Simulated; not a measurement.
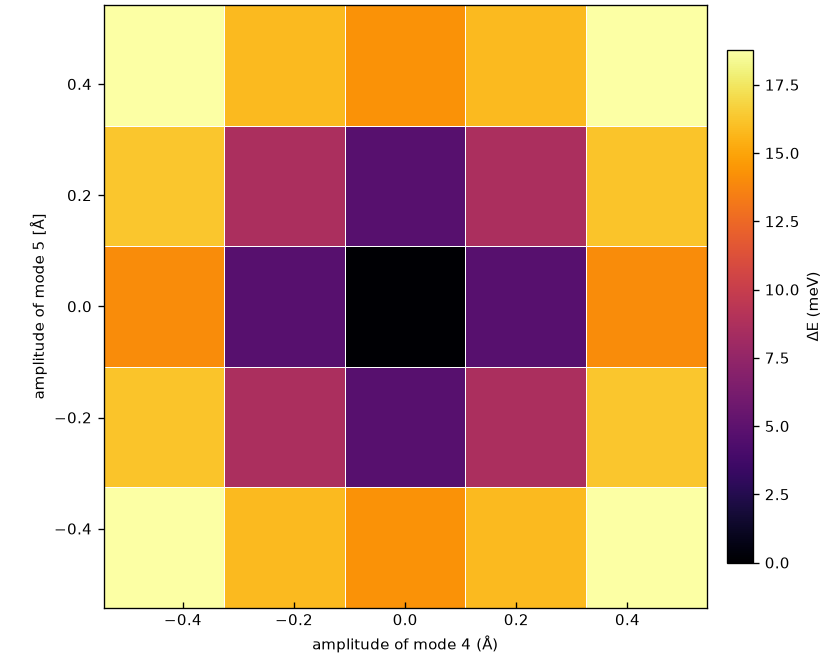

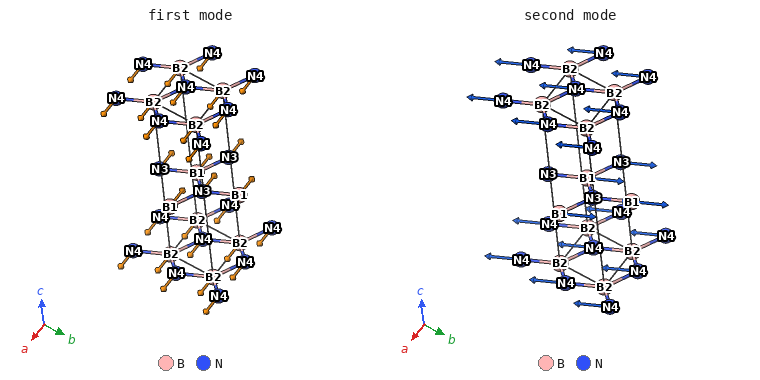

Energy landscape of BN (R3m, No. 160; 4 atoms in the cell). The energy is mapped over two normal modes frozen in (zone-centre modes of the 4-atom cell of this scan, which folds in the wave vector (1/2, 1/2, 1/2) of the primitive cell). The first coordinate is: amplitude of mode 4 (35 cm⁻¹), largest displacement; the second: amplitude of mode 5 (35 cm⁻¹), largest displacement. Nothing is relaxed (the cell and all other modes fixed). The scan uses a 5 × 5 grid; 11 points were computed and 14 follow by symmetry. Points are written as (first, second). Energies: meV per cell, counted from the lowest grid point. Method: DFT PBEsol, scalar-relativistic, plane waves, PAW. Settings: cutoff 520 eV, k-mesh 12×12×10 in the order of the run's cell vectors, gaussian smearing 0.05 eV, no spin polarisation.

The picture shows one coloured cell a grid point. The second picture is the structure at the lowest point

### Summarise what can be read from the map.

The lowest grid point is at (0.000 Å, 0.000 Å). No other kind of well shows on this grid. The highest grid point, (−0.434 Å, 0.434 Å), lies 18.8 meV above the lowest. The gap on the k-mesh is 4.2 eV at the lowest point and runs from 3.7 to 4.2 eV over the map.

Grid values (meV):

```tsv
second ↓, first →	−0.434	−0.217	0.000	0.217	0.434
0.434	18.8	15.8	14.3	15.8	18.8
0.217	16.2	8.6	4.7	8.6	16.2
0.000	14.1	4.7	0.0	4.7	14.1
−0.217	16.2	8.6	4.7	8.6	16.2
−0.434	18.8	15.8	14.3	15.8	18.8
```

Each point was launched as `dft run input.yaml --threads 1 --pin off --max-ram 2048MiB --backend cpu --events-out ev --progress --plain --runs-dir out`. Time for the 11 points that were run: 18 min on 1 thread of Arm Neoverse N1, on a shared host.

PAW datasets: the set soft_1.
